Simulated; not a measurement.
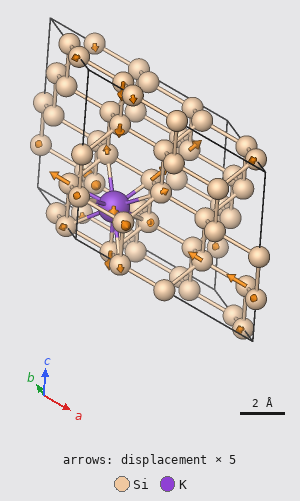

A relaxation of a defect cell of composition KSi₃₂ (cell charge +1). The starting structure is drawn; orange arrows show the displacements, 5 times their true length.

Style: ball-and-stick. Shown: the cell of the calculation (origin shifted), slightly off an axis.

Case: K interstitial, charge +1, atoms relaxed.

Computed with DFT PBEsol, scalar-relativistic, plane waves, PAW. Set-up: plane-wave cutoff 420 eV; k-point mesh 2 × 2 × 2; occupations gaussian; smearing width 0.02 eV; mesh shifted by (0.5, 0.5, 0.5); no spin polarisation; atoms relaxed in a fixed cell; force threshold 0.02 eV/Å; at most 60 steps.

> Which element moves most?

Silicon: up to 0.22 Å, against 0.14 Å for potassium.

> What did the optimiser do to the structure, and how much energy did it gain?

The largest moves, 0.22 Å, are those of Si atoms. Largest moves by element: Si 0.22 Å, K 0.14 Å. The cell stays as it was. Some distances before and after: K–Si 2.254 → 2.571 Å, K–Si 2.301 → 2.571 Å, K–Si 2.582 → 2.810 Å, K–Si 2.414 → 2.571 Å. Among the angles between lasting bonds that change: Si–Si–Si 109.5° → 115.5°, Si–Si–K 72.8° → 67.5°, Si–Si–K 72.3° → 67.5°. After 3 accepted moves (4 points after the start) the energy has fallen by 1.882 eV per cell of the calculation. Largest force component: 2.6 eV/Å at the start, 0.0029 eV/Å at the end. 1 step only repeated the SCF at the same geometry. The run took 11 s on 8 threads of AMD EPYC 9R45 96-Core Processor (Zen 5) (shared host), peak memory 1.6 GiB.

Limits of the set-up: the cell is charged, on a uniform background, and energies carry no finite-size correction.
